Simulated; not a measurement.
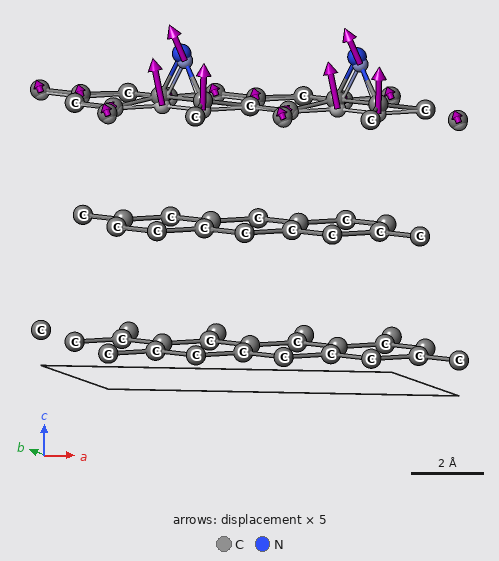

This is a constrained relaxation of a slab of composition C24N (cut from the R-3m phase). The starting structure is drawn faded, the final one solid; purple arrows show the displacements, 5 times their true length.

A ball-and-stick model of the 2 × 1 repeat of the cell, outlined in the plane, without the vacuum (origin shifted), seen slightly off an axis.

Case: N put near a bridge C-C site. The slab is the (0 0 1) face of C with N on it. 8 atoms are held fixed.

The calculation used DFT PBE+D3(BJ), scalar-relativistic, plane waves, PAW.

Input
```yaml
crystal:
  lattice:
    - [4.9300990165, 0.0, 0.0]
    - [-2.4650495082, 4.2695909914, 0.0]
    - [0.0, 0.0, 25.69871234]
  atoms:
    - { symbol: C, position: [0.8333333333, 0.6666666667, 0.3307558716] }
    - { symbol: C, position: [0.8333333333, 0.1666666667, 0.3307558716] }
    - { symbol: C, position: [0.3333333333, 0.6666666667, 0.3307558716] }
    - { symbol: C, position: [0.3333333333, 0.1666666667, 0.3307558716] }
    - { symbol: C, position: [0.6666666667, 0.3333333333, 0.330818521] }
    - { symbol: C, position: [0.6666666667, 0.8333333333, 0.330818521] }
    - { symbol: C, position: [0.1666666667, 0.3333333333, 0.330818521] }
    - { symbol: C, position: [0.1666666667, 0.8333333333, 0.330818521] }
    - { symbol: C, position: [0.1666666667, 0.8333333333, 0.4610562199] }
    - { symbol: C, position: [0.1666666667, 0.3333333333, 0.4610562199] }
    - { symbol: C, position: [0.6666666667, 0.8333333333, 0.4610562199] }
    - { symbol: C, position: [0.6666666667, 0.3333333333, 0.4610562199] }
    - { symbol: C, position: [0.0, 0.5, 0.4611188691] }
    - { symbol: C, position: [0.0, 0.0, 0.4611188691] }
    - { symbol: C, position: [0.5, 0.5, 0.4611188691] }
    - { symbol: C, position: [0.5, 0.0, 0.4611188691] }
    - { symbol: C, position: [0.5, 0.0, 0.5913565681] }
    - { symbol: C, position: [0.5, 0.5, 0.5913565681] }
    - { symbol: C, position: [0.0, 0.0, 0.5913565681] }
    - { symbol: C, position: [0.0, 0.5, 0.5913565681] }
    - { symbol: C, position: [0.3333333333, 0.6666666667, 0.5914192174] }
    - { symbol: C, position: [0.3333333333, 0.1666666667, 0.5914192174] }
    - { symbol: C, position: [0.8333333333, 0.6666666667, 0.5914192174] }
    - { symbol: C, position: [0.8333333333, 0.1666666667, 0.5914192174] }
    - { symbol: "N", position: [-0.0670644391, 0.0915308399, 0.6427836587], spin: 3.0 }
basis:
  ecutwfc: 420
kpoints:
  mp_grid: { grid: [6, 6, 1] }
hamiltonian:
  xc: pbe
  dispersion: d3bj
scf:
  occupations: { method: gaussian, width: 0.05 }
output:
  forces: true
  eigenvalues: true
  populations: true
magnetization:
  spin_polarized: true
relax:
  adjacent_minimum: "off"
  f_tol: 0.02
  max_steps: 70
  constraints: [{ sites: [0, 1, 2, 3, 4, 5, 6, 7] }]
efield:
  axis: 3
  dipole_correction: true
  ramp_width: 0.04
```

Run as
```bash
dft run input.yaml --threads 4 --pin off --max-ram 10240MiB --backend cpu --events-out ev --progress --plain --runs-dir out
```

Q: What did the optimiser do to the structure, and how much energy did it gain?

A: The energy falls by 0.698 eV per cell of the calculation in 6 accepted moves (7 points after the start). The largest force component goes from 2.7 to 0.0093 eV/Å. 1 step only repeated the SCF at the same geometry. C24 moves most: 0.27 Å at 15° to the normal (+c side). By element the largest moves are C 0.27 Å, N 0.23 Å. The lattice vectors keep their values. Near-neighbour distances that change, for instance: C19–C24 1.423 → 1.500 Å, C24–N25 1.517 → 1.469 Å, C17–C22 1.423 → 1.384 Å, C17–C24 1.423 → 1.450 Å. Bond angles that change, for instance: C22–C19–N25 101.0° → 112.7°, C20–C24–N25 102.3° → 112.6°, C23–C19–N25 105.2° → 112.7°. The run took 6.9 min on 4 threads of Arm Neoverse V2, with other jobs on the host, peak memory 2 GiB.

Limits of the set-up: the periodic images lie only 4.9 Å apart, so the values are limited by the cell's size.
